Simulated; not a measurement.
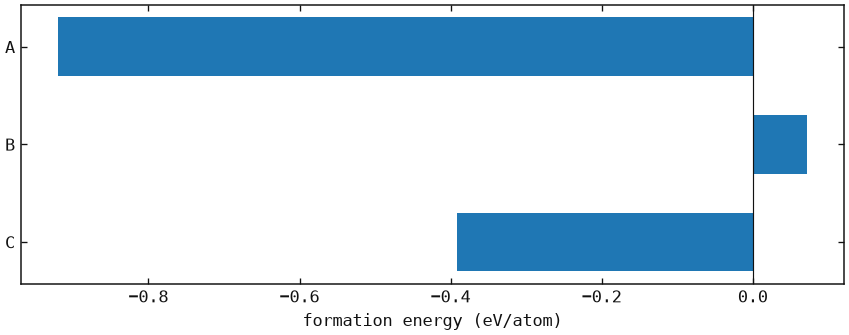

Plotted: formation energies of the crystals made by putting other elements on the sites of Zr for ZrPt₃, space group Pm-3m (No. 221). The labels are replaced by letters. In alphabetical order the cases are: Ru; Sn; Ti.

Cell as given: a = 4.022 Å, b = 4.022 Å, c = 4.022 Å, α = 90.00°, β = 90.00°, γ = 90.00°; 4 atoms.

Method: elements put in turn on all sites of one element of the given relaxed cell, each crystal relaxed again keeping its symmetry; energy over elements is per atom, over the elements' standard states; plane waves with PAW datasets, Γ-centred k mesh; energies extrapolated to zero smearing. Level: r2SCAN, no spin polarisation.

- wave cutoff: 500 eV

Question: Which letter stands for which element in place of Zr?

Answer: A: Ti (−0.9193 eV/atom); B: Ru (0.0713 eV/atom); C: Sn (−0.3911 eV/atom).

Keep in mind: no spin polarisation, a magnetic state may lie lower.

Cost: 4 timed runs behind this (r2SCAN cell relaxation; inputs of 4 atoms) needed 39 s to 2.1 min of wall time each, on one thread of Arm Neoverse V2 (where recorded). Some hosts were shared, so the times are rough. The program was a development build.
